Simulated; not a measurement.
**What a change does: single-point calculation on YRh**

System: YRh (Pm-3m, 2 atoms in the cell).
Method of the first run: DFT PBE, scalar-relativistic, plane waves, PAW, no spin polarisation.

The structure derives from an entry of the Crystallography Open Database. Text and figures count atoms from 1; the logs count them from 0 in places.

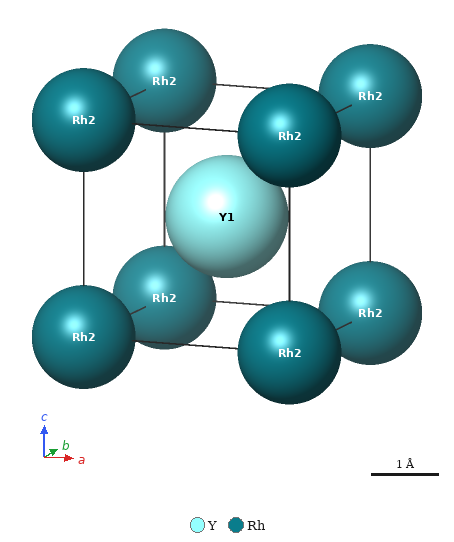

The input geometry (spheres-only view of the cell of the calculation, seen slightly off an axis; atoms are numbered from 1 in the order of the input).

**The input, the first run**
```yaml
crystal:
  lattice:
    - [3.30479, 0.0, 0.0]
    - [0.0, 3.30479, 0.0]
    - [0.0, 0.0, 3.30479]
  atoms:
    - { symbol: "Y", position: [0.5, 0.5, 0.5] }
    - { symbol: Rh, position: [0.0, 0.0, 0.0] }
basis:
  ecutwfc: 420
kpoints:
  mp_grid: { grid: [14, 14, 14] }
hamiltonian:
  xc: pbe
scf:
  occupations: { method: gaussian, width: 0.15 }
output:
  forces: true
  stress: true
  eigenvalues: true
```

Launched with:
```bash
dft run input.yaml --threads 1 --pin off --max-ram 1228MiB --backend cpu --events-out ev --progress --plain --runs-dir out
```

Hardware: 1 thread of an Arm (aarch64) CPU, shared host.

**Output, shortened to warnings, some set-up lines, iterations and results (the first run)**
```
Basis set: ecut = 420 eV, 739 PW (Γ), exchange–correlation on 48×48×48 points (8 copies of the dense FFT grid, shifted against one another)
Symmetry: 48 space group operations
k-points: 120 of 2744
Initial density: superposition of atomic densities (neutral atoms: chi_scale 0, normalization atom), corrected by the library's trained network
[...]
SCF iter   1: F=—  HF=-10253.026315 eV  |F-HF|=—  |Δ(HF+E_count)|=         —  Δρ=9.07e-4  dr2=1.34e-4  ethr=1.77e-3  ⟨swp⟩=4.1  Hψ=8745  notcnv=0
SCF iter   2: F=—  HF=-10253.027728 eV  |F-HF|=—  |Δ(HF+E_count)|=   1.41e-3  Δρ=5.14e-4  dr2=4.81e-5  ethr=4.79e-7  ⟨swp⟩=2.9  Hψ=5256  notcnv=0
SCF iter   3: F=—  HF=-10253.027770 eV  |F-HF|=—  |Δ(HF+E_count)|=   4.20e-5  Δρ=1.50e-4  dr2=1.32e-5  ethr=1.72e-7  ⟨swp⟩=2.0  Hψ=3286  notcnv=0
SCF iter   4: F=—  HF=-10253.027769 eV  |F-HF|=—  |Δ(HF+E_count)|=   1.38e-6  Δρ=5.61e-5  dr2=2.15e-6  ethr=4.73e-8  ⟨swp⟩=1.0  Hψ=2160  notcnv=0
SCF iter   5: F=—  HF=-10253.027768 eV  |F-HF|=—  |Δ(HF+E_count)|=   2.94e-7  Δρ=2.11e-5  dr2=2.09e-7  ethr=7.67e-9  ⟨swp⟩=1.8  Hψ=2447  notcnv=0
SCF iter   6: F=-10253.027768 eV  HF=-10253.027768 eV  |F-HF|=1.12e-8  |Δ(HF+E_count)|=   2.78e-8  Δρ=4.62e-6  dr2=1.34e-8  ethr=3.57e-10  ⟨swp⟩=4.0  Hψ=6589  notcnv=0
SCF 1 converged in 6 iterations: F = -10253.027768 eV  dr2 = 1.34e-8
SCF converged after 6 iterations
Free energy (F): -10253.027768 eV
Harris-Foulkes:  -10253.027768 eV  (|F-HF|=1.12e-8)
Internal energy: -10253.015201 eV  (E = F + TS)
E sigma→0 (E₀):  -10253.021485 eV
Entropy (-TS):   -0.012567 eV (-6.284 meV/atom)
Fermi energy:    17.484275 eV
--- Per-component energies (eV) ---
  E_band       = -192.120385
  E_kinetic    = 887.913081
  E_local      = -2418.076346  (includes V_loc(G=0)·N_el)
  E_nonlocal   = 407.744354
  E_hartree    = 869.917768
  E_xc         = -398.659558
  E_vxc        = -482.197132  (∫ρ·V_xc dr)
  E_paw        = -6414.089775  (= ΣΔE_a)
  E_vpaw       = -327.336358  (= ΣTr[D̂ρ^β])
  E_aug_tail   = 0.000903  (compensation charges beyond the density's cutoff)
  E_ewald      = -3187.765628
  E_smearing   = -0.012567  (= −TS)
  E_closure    = -0.000000  (closes the sum)
  Σ components = -10253.027768   (vs F -10253.027768, Δ=0.00e0)
--- Forces (eV/Å), atoms counted from 1 ---
  atom   1  Y      0.00000000     0.00000000     0.00000000
  atom   2  Rh    -0.00000000    -0.00000000     0.00000000
  max |Σ_I F_I| component: 2.76e-30 eV/Å
--- Stress (GPa, compression-positive) ---
       16.006346       0.000000       0.000000
        0.000000      16.006346       0.000000
        0.000000       0.000000      16.006346
  P = ⅓ Tr σ = 16.0063 GPa (160.063 kbar)
```

The input of the second run differs as follows (lines with − go, lines with + come):
```diff
-    - [0.0, 0.0, 3.30479]
+    - [0.0, 0.0, 3.407]
+  initial_density: { chi_scale: 0.0 }
```

Predict how the results change.

With the same functional and potentials, the second run lies 46.0 meV per atom lower. The pressure goes from 16.01 to 10.97 GPa. The volume per atom goes from 18.05 to 18.61 Å³. The number of SCF iterations is the same. The irreducible k-points go from 120 to 288.

**Output, shortened to warnings, some set-up lines, iterations and results (the second run)**
```
Basis set: ecut = 420 eV, 739 PW (Γ), exchange–correlation on 48×48×48 points (8 copies of the dense FFT grid, shifted against one another)
Symmetry: 16 space group operations
k-points: 288 of 2744
Initial density: superposition of atomic densities (chi_scale 0, normalization cell)
[...]
SCF iter   1: F=—  HF=-10253.569201 eV  |F-HF|=—  |Δ(HF+E_count)|=         —  Δρ=8.76e-2  dr2=2.86e0  ethr=3.10e-3  ⟨swp⟩=4.0  Hψ=20911  notcnv=0
SCF iter   2: F=—  HF=-10253.223865 eV  |F-HF|=—  |Δ(HF+E_count)|=   3.45e-1  Δρ=4.24e-2  dr2=7.25e-1  ethr=3.10e-3  ⟨swp⟩=2.2  Hψ=8842  notcnv=0
SCF iter   3: F=—  HF=-10253.118582 eV  |F-HF|=—  |Δ(HF+E_count)|=   1.05e-1  Δρ=3.64e-3  dr2=2.01e-3  ethr=2.59e-3  ⟨swp⟩=2.0  Hψ=7747  notcnv=0
SCF iter   4: F=—  HF=-10253.119710 eV  |F-HF|=—  |Δ(HF+E_count)|=   1.13e-3  Δρ=5.01e-4  dr2=6.56e-5  ethr=7.19e-6  ⟨swp⟩=2.1  Hψ=9811  notcnv=0
SCF iter   5: F=—  HF=-10253.119705 eV  |F-HF|=—  |Δ(HF+E_count)|=   5.07e-6  Δρ=1.31e-4  dr2=4.92e-6  ethr=2.34e-7  ⟨swp⟩=2.0  Hψ=9073  notcnv=0
SCF iter   6: F=-10253.119705 eV  HF=-10253.119705 eV  |F-HF|=2.02e-8  |Δ(HF+E_count)|=   2.07e-7  Δρ=1.47e-5  dr2=3.53e-8  ethr=3.57e-10  ⟨swp⟩=3.5  Hψ=20822  notcnv=0
SCF 1 converged in 6 iterations: F = -10253.119705 eV  dr2 = 3.53e-8
SCF converged after 6 iterations
Free energy (F): -10253.119705 eV
Harris-Foulkes:  -10253.119705 eV  (|F-HF|=2.02e-8)
Internal energy: -10253.109443 eV  (E = F + TS)
E sigma→0 (E₀):  -10253.114574 eV
Entropy (-TS):   -0.010262 eV (-5.131 meV/atom)
Fermi energy:    16.842425 eV
--- Per-component energies (eV) ---
  E_band       = -208.182070
  E_kinetic    = 886.075748
  E_local      = -2465.307392  (includes V_loc(G=0)·N_el)
  E_nonlocal   = 407.549745
  E_hartree    = 885.972790
  E_xc         = -397.991694
  E_vxc        = -481.284648  (∫ρ·V_xc dr)
  E_paw        = -6413.957025  (= ΣΔE_a)
  E_vpaw       = -327.160985  (= ΣTr[D̂ρ^β])
  E_aug_tail   = 0.000897  (compensation charges beyond the density's cutoff)
  E_ewald      = -3155.452512
  E_smearing   = -0.010262  (= −TS)
  E_closure    = -0.000000  (closes the sum)
  Σ components = -10253.119705   (vs F -10253.119705, Δ=0.00e0)
--- Forces (eV/Å), atoms counted from 1 ---
  atom   1  Y      0.00000000     0.00000000     0.00000000
  atom   2  Rh    -0.00000000     0.00000000     0.00000000
  max |Σ_I F_I| component: 2.05e-29 eV/Å
--- Stress (GPa, compression-positive) ---
       11.294332       0.000000       0.000000
        0.000000      11.294332       0.000000
        0.000000       0.000000      10.324414
  P = ⅓ Tr σ = 10.9710 GPa (109.710 kbar)
```

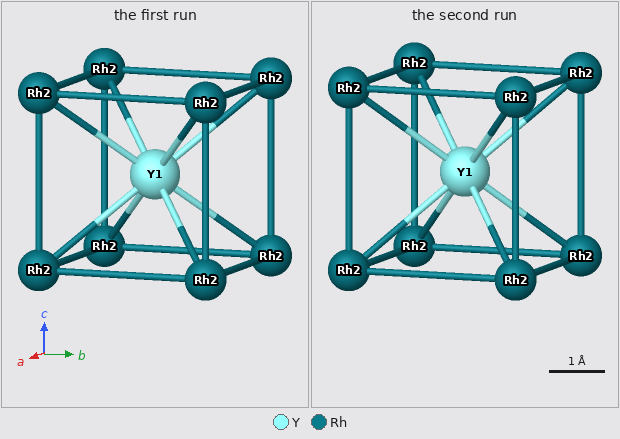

The two input geometries at one scale (ball-and-stick view of the cell of the calculation, seen slightly off an axis). No atom moves by more than 0.005 Å relative to the cell. The drawn cell changes as follows: a = b stay at 3.305 Å, c 3.305 → 3.407 Å (+3.1 %); the volume changes by +3.1 %. Among the contacts that change: Y1–Y1 3.305 → 3.407 Å, Rh2–Rh2 3.305 → 3.407 Å, Y1–Rh2 2.862 → 2.892 Å.

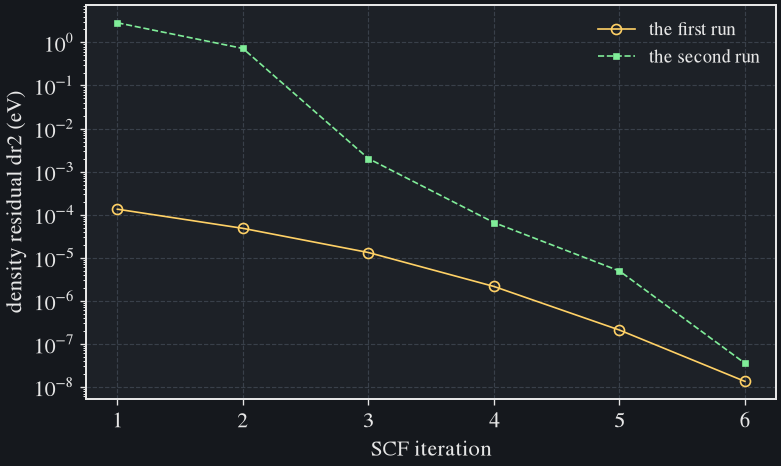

Convergence of the two runs: density residual dr2 against the SCF iteration. The first run takes 6 iterations in all, and the second run takes 6.

**The two runs side by side**

```csv
quantity,the first run,the second run
outcome,converged,converged
free energy per atom (eV),−5126.5139,−5126.5599
"energy per atom, smearing taken to zero (eV)",−5126.5107,−5126.5573
gap on the mesh (eV),0.00,0.00
pressure (GPa),16.01,10.97
volume per atom (Å³),18.05,18.61
largest force (eV/Å),0.000,0.000
SCF iterations,6,6
irreducible k-points,120,288
plane waves at Γ,739,739
wall time (shared host),3.7 s,9.5 s
```

For the first run: The cell is under a pressure of 16.0 GPa at this level, so it is not at its volume of zero pressure. For the second run: The cell is under a pressure of 11.0 GPa at this level, so it is not at its volume of zero pressure.
